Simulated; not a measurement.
# SnTe: single-point calculation (part 2 of 2)

SnTe (Pm-3m, 24 atoms in the cell); DFT PBE+D3(BJ), scalar-relativistic, plane waves, PAW, no spin polarisation; cutoff 420 eV, 2×2×2 k-mesh, Fermi–Dirac smearing of 0.0948 eV. The structure derives from a Materials Project entry. It belongs to a series of runs on one base structure; here: the perfect cell under the smearing of 1100 K.

Geometry of the input (Å; fractional positions):
```
-3.8259  7.6518  3.8259
3.8259  3.8259  7.6518
3.8259  7.6518  -3.8259
Sn 0.5833  0.3333  0.2500
Sn 0.8333  0.3333  0.5000
Sn 0.9167  0.6667  0.2500
Sn 0.0833  0.3333  0.7500
Sn 0.1667  0.6667  0.5000
Sn 0.2500  0.0000  0.2500
Sn 0.3333  0.3333  -0.0000
Sn 0.4167  0.6667  0.7500
Sn 0.5000  0.0000  0.5000
Sn 0.6667  0.6667  0.0000
Sn 0.7500  0.0000  0.7500
Sn 0.0000  0.0000  0.0000
Te 0.9583  0.3333  0.1250
Te 0.2083  0.3333  0.3750
Te 0.2917  0.6667  0.1250
Te 0.4583  0.3333  0.6250
Te 0.5417  0.6667  0.3750
Te 0.6250  0.0000  0.1250
Te 0.7083  0.3333  0.8750
Te 0.7917  0.6667  0.6250
Te 0.8750  0.0000  0.3750
Te 0.0417  0.6667  0.8750
Te 0.1250  0.0000  0.6250
Te 0.3750  0.0000  0.8750
```

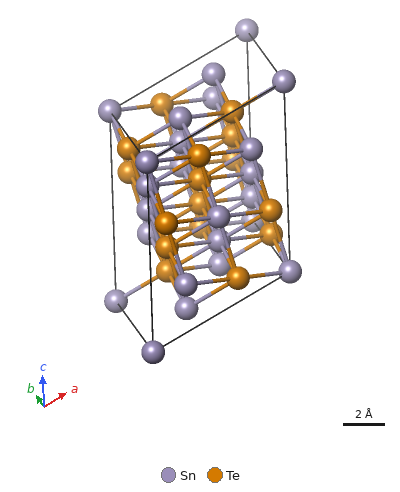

*The input geometry (ball-and-stick view of the cell of the calculation, seen slightly off an axis).*

## Output, continued
```
  k-point 1: bands = ["-25.8824", "-25.8821", "-25.8809", "-25.8808", "-25.8803", "-25.8803", "-25.8801", "-25.8801", "-25.8801", "-25.8797", "-25.8796", "-25.8796", "-25.8791", "-25.8788", "-25.8788", "-25.8783", "-25.8782", "-25.8782", "-25.8780", "-25.8778", "-25.8768", "-25.8765", "-25.8744", "-25.8744", "-25.8719", "-25.8712", "-25.8712", "-25.8710", "-25.8708", "-25.8708", "-25.8705", "-25.8704", "-25.8704", "-25.8703", "-25.8703", "-25.8699", "-25.8670", "-25.8669", "-25.8669", "-25.8669",
      "-25.8668", "-25.8668", "-25.8667", "-25.8665", "-25.8661", "-25.8661", "-25.8661", "-25.8660", "-25.8651", "-25.8650", "-25.8649", "-25.8646", "-25.8642", "-25.8636", "-25.8632", "-25.8626", "-25.8624", "-25.8611", "-25.8608", "-25.8600", "-10.7157", "-10.7083", "-10.7048", "-10.7016", "-10.7010", "-10.6998", "-10.6993", "-10.6977", "-10.6975", "-10.6961", "-10.6954", "-10.6953", "-10.6946", "-10.6944", "-10.6937", "-10.6930", "-10.6917", "-10.6913", "-10.6906", "-10.6886",
      "-10.6882", "-10.6881", "-10.6875", "-10.6865", "-10.6850", "-10.6837", "-10.6829", "-10.6824", "-10.6824", "-10.6803", "-10.6800", "-10.6796", "-10.6781", "-10.6781", "-10.6780", "-10.6771", "-10.6763", "-10.6762", "-10.6761", "-10.6754", "-10.6754", "-10.6751", "-10.6743", "-10.6742", "-10.6739", "-10.6732", "-10.6729", "-10.6713", "-10.6691", "-10.6679", "-10.6649", "-10.6648", "-10.6640", "-10.6637", "-10.6608", "-10.6606", "-10.6591", "-10.6553", "-10.6512", "-10.6496",
      "-1.6075", "-1.1140", "-0.9100", "-0.5479", "-0.5312", "-0.1814", "-0.1810", "-0.1313", "0.0975", "0.1654", "0.2835", "0.7036", "2.9135", "3.0279", "3.0285", "3.4617", "3.5736", "3.6540", "3.6733", "3.9707", "4.1161", "4.1306", "4.8337", "5.0114", "6.5809", "6.8439", "6.8637", "6.9255", "7.0039", "7.1282", "7.2245", "7.2398", "7.4077", "7.4085", "7.4301", "7.5830", "7.9571", "8.1240", "8.1270", "8.2628",
      "8.2772", "8.2795", "8.3691", "8.5125", "8.7789", "8.7927", "9.1309", "9.2107", "9.3051", "9.6295", "9.8248", "9.8929", "9.9240", "10.0079", "10.0750", "10.5235", "10.5591", "10.5898", "10.6671", "10.8326", "10.8370", "10.9321", "11.0894", "11.1988", "11.4215", "11.7381", "12.0693", "12.4368", "12.4964", "12.6361", "12.8504", "12.9241", "13.4415", "13.4676", "13.4696", "13.6037", "13.6409", "13.6430", "13.8391", "13.8395",
      "13.8855", "14.0863", "14.0886", "14.0900", "14.1890", "14.3464", "14.4112", "14.4369", "14.5674", "14.9439", "14.9548", "14.9727", "14.9993", "15.4115", "15.5596", "15.6747"]
  k-point 2: bands = ["-25.8819", "-25.8817", "-25.8809", "-25.8808", "-25.8808", "-25.8808", "-25.8804", "-25.8804", "-25.8801", "-25.8798", "-25.8794", "-25.8794", "-25.8789", "-25.8787", "-25.8787", "-25.8784", "-25.8784", "-25.8784", "-25.8784", "-25.8783", "-25.8756", "-25.8756", "-25.8749", "-25.8747", "-25.8717", "-25.8716", "-25.8712", "-25.8710", "-25.8708", "-25.8708", "-25.8707", "-25.8705", "-25.8704", "-25.8703", "-25.8701", "-25.8696", "-25.8678", "-25.8675", "-25.8670", "-25.8668",
      "-25.8664", "-25.8663", "-25.8663", "-25.8661", "-25.8660", "-25.8659", "-25.8659", "-25.8657", "-25.8651", "-25.8651", "-25.8649", "-25.8648", "-25.8641", "-25.8641", "-25.8638", "-25.8629", "-25.8625", "-25.8613", "-25.8604", "-25.8596", "-10.7135", "-10.7119", "-10.7101", "-10.7039", "-10.7033", "-10.7009", "-10.6981", "-10.6978", "-10.6972", "-10.6948", "-10.6945", "-10.6942", "-10.6932", "-10.6899", "-10.6898", "-10.6883", "-10.6883", "-10.6877", "-10.6876", "-10.6868",
      "-10.6861", "-10.6858", "-10.6854", "-10.6850", "-10.6848", "-10.6845", "-10.6843", "-10.6842", "-10.6840", "-10.6839", "-10.6827", "-10.6812", "-10.6811", "-10.6808", "-10.6805", "-10.6805", "-10.6803", "-10.6782", "-10.6777", "-10.6772", "-10.6755", "-10.6753", "-10.6752", "-10.6745", "-10.6734", "-10.6725", "-10.6715", "-10.6684", "-10.6683", "-10.6677", "-10.6654", "-10.6651", "-10.6647", "-10.6639", "-10.6594", "-10.6590", "-10.6585", "-10.6525", "-10.6517", "-10.6505",
      "-1.5058", "-1.0690", "-0.8506", "-0.7753", "-0.6489", "-0.4953", "-0.0370", "0.0532", "0.1490", "0.1792", "0.3703", "0.5797", "2.6337", "2.9592", "3.1955", "3.8099", "3.8720", "3.8729", "3.8933", "4.1445", "4.2583", "4.3813", "4.7358", "4.7998", "5.9261", "6.1026", "6.1974", "6.2132", "6.8732", "6.8885", "7.0860", "7.2648", "7.4302", "7.4418", "7.4913", "7.7530", "7.7855", "7.9472", "8.1794", "8.3403",
      "8.3483", "8.4831", "8.5936", "8.6006", "8.7326", "8.9099", "8.9259", "9.4061", "9.4482", "9.9474", "10.0874", "10.1104", "10.3687", "10.4419", "10.4825", "10.5678", "10.5775", "10.5906", "10.7712", "10.8015", "10.9187", "11.1046", "11.2739", "11.6632", "12.2317", "12.2438", "12.3978", "12.4785", "12.6133", "12.7842", "12.9326", "12.9532", "12.9692", "12.9858", "12.9868", "13.2354", "13.5766", "13.6834", "13.7220", "13.7348",
      "13.9441", "14.0117", "14.0213", "14.0403", "14.0674", "14.1027", "14.2940", "14.3049", "14.5540", "14.6391", "14.8004", "14.8962", "14.9059", "15.1277", "15.2660", "15.2708"]
  k-point 3: bands = ["-25.8832", "-25.8813", "-25.8809", "-25.8803", "-25.8803", "-25.8803", "-25.8801", "-25.8800", "-25.8800", "-25.8800", "-25.8797", "-25.8796", "-25.8790", "-25.8789", "-25.8788", "-25.8788", "-25.8782", "-25.8780", "-25.8779", "-25.8768", "-25.8765", "-25.8765", "-25.8765", "-25.8735", "-25.8718", "-25.8713", "-25.8712", "-25.8710", "-25.8708", "-25.8708", "-25.8705", "-25.8705", "-25.8704", "-25.8703", "-25.8700", "-25.8697", "-25.8672", "-25.8671", "-25.8669", "-25.8669",
      "-25.8669", "-25.8669", "-25.8665", "-25.8662", "-25.8661", "-25.8661", "-25.8661", "-25.8658", "-25.8655", "-25.8650", "-25.8649", "-25.8646", "-25.8644", "-25.8642", "-25.8633", "-25.8622", "-25.8611", "-25.8610", "-25.8608", "-25.8607", "-10.7146", "-10.7081", "-10.7068", "-10.7058", "-10.7047", "-10.7044", "-10.6986", "-10.6984", "-10.6961", "-10.6960", "-10.6955", "-10.6950", "-10.6945", "-10.6931", "-10.6924", "-10.6903", "-10.6895", "-10.6883", "-10.6883", "-10.6872",
      "-10.6868", "-10.6867", "-10.6844", "-10.6834", "-10.6831", "-10.6827", "-10.6825", "-10.6819", "-10.6812", "-10.6807", "-10.6804", "-10.6799", "-10.6798", "-10.6790", "-10.6783", "-10.6780", "-10.6779", "-10.6762", "-10.6760", "-10.6756", "-10.6755", "-10.6754", "-10.6748", "-10.6742", "-10.6741", "-10.6731", "-10.6722", "-10.6721", "-10.6707", "-10.6703", "-10.6684", "-10.6680", "-10.6653", "-10.6644", "-10.6612", "-10.6605", "-10.6588", "-10.6554", "-10.6540", "-10.6427",
      "-1.3923", "-1.1140", "-0.9961", "-0.9100", "-0.5479", "-0.3431", "-0.1313", "-0.0534", "0.1654", "0.2835", "0.3925", "0.6090", "2.7472", "3.3279", "3.4616", "3.6003", "3.6540", "3.6732", "3.9709", "4.0900", "4.1162", "4.1305", "4.3238", "4.9378", "6.2268", "6.2685", "6.3774", "6.3798", "6.4728", "6.8442", "6.8639", "6.9251", "7.2398", "7.4311", "7.5828", "7.7128", "7.9569", "8.1234", "8.4472", "8.5120",
      "8.7787", "8.7912", "8.7993", "9.1313", "9.1505", "9.2115", "9.3440", "9.3794", "9.5590", "9.5621", "9.6296", "9.8246", "9.8885", "10.0160", "10.0750", "10.1888", "10.5911", "10.6687", "10.7066", "10.8879", "10.9330", "11.1991", "11.4363", "11.7369", "11.8879", "11.8884", "12.0678", "12.1610", "12.3703", "12.4137", "12.4963", "12.6352", "12.8501", "13.2618", "13.2685", "13.4422", "13.5845", "13.6800", "13.8388", "13.8397",
      "13.8847", "14.0354", "14.0499", "14.1202", "14.3468", "14.4356", "14.4641", "14.5672", "14.6696", "14.8636", "14.8643", "14.9519", "14.9558", "14.9744", "14.9999", "15.4113"]
```

## Results in brief

| quantity | value |
| --- | --- |
| outcome | converged |
| space group (tolerance 0.01 Å) | Pm-3m (221) |
| electrons treated | 360 |
| free energy | −156061.7425 eV |
| Fermi energy | 10.822 eV |
| gap on the k-point mesh | none (metallic) |
| pressure | −0.20 GPa |
| largest force (length of the vector) | under 0.001 eV/Å |
| hardware | 4 threads of AMD EPYC (Zen 5), 16 GiB of memory available, shared host |
| wall time | 3.7 s (CPU time 14 s) |
| peak memory | 2.7 GiB |

## Remarks

Warnings of the run: the k-point mesh lowers the symmetry that the run can use.
